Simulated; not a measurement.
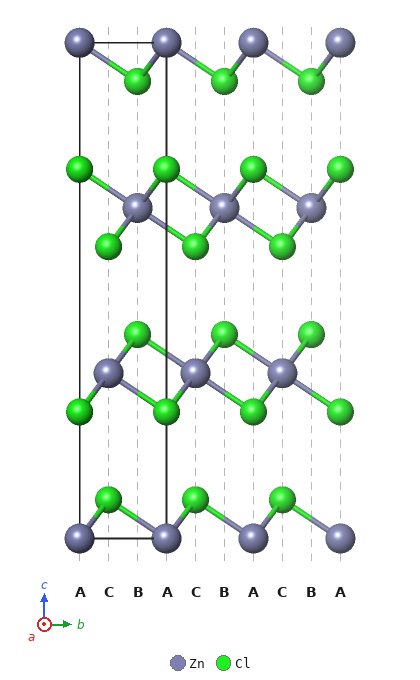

Projection along an edge of the hexagonal mesh, stacking direction c upwards. The dashed lines mark the three columns A (0, 0), B (1/3, 2/3) and C (2/3, 1/3). The sequence starts with the first layer at or above the cell's origin.

System ZnCl₂; source of the atomic positions: the end point of a relaxation with DFT PBE+D3(BJ), scalar-relativistic, plane waves, PAW.

### Give the sequence of layers in one repeat, with element and column.

Zn(A) – Cl(C) – Cl(A) – Zn(C) – Cl(B) – Cl(C) – Zn(B) – Cl(A) – Cl(B) (nine layers in 17.57 Å).

### How are the Cl layers alone stacked?

Cl layers alone: CABCAB, the cubic close-packed type.

### Which positions between or in the Cl layers do the other atoms fill?

Zn: three octahedral sites, counted in one hexagonal cell. Three of the six gaps between Cl layers are empty, 3.11 Å wide.

### What short polytype symbol fits?

Polytype symbol 3R, the symbol of a layered MX2 polytype (number of slabs in the repeat and lattice).

Cost: the PBE+D3(BJ) cell relaxation behind this (3 atoms in its input) took 28 s of wall time on one thread of Arm Neoverse V1. Launch command: `dft run input.yaml --threads 1 --pin off --max-ram 2560MiB --backend cpu --events-out ev --progress --plain --runs-dir out`. The host was shared with other jobs. The program was a development build.
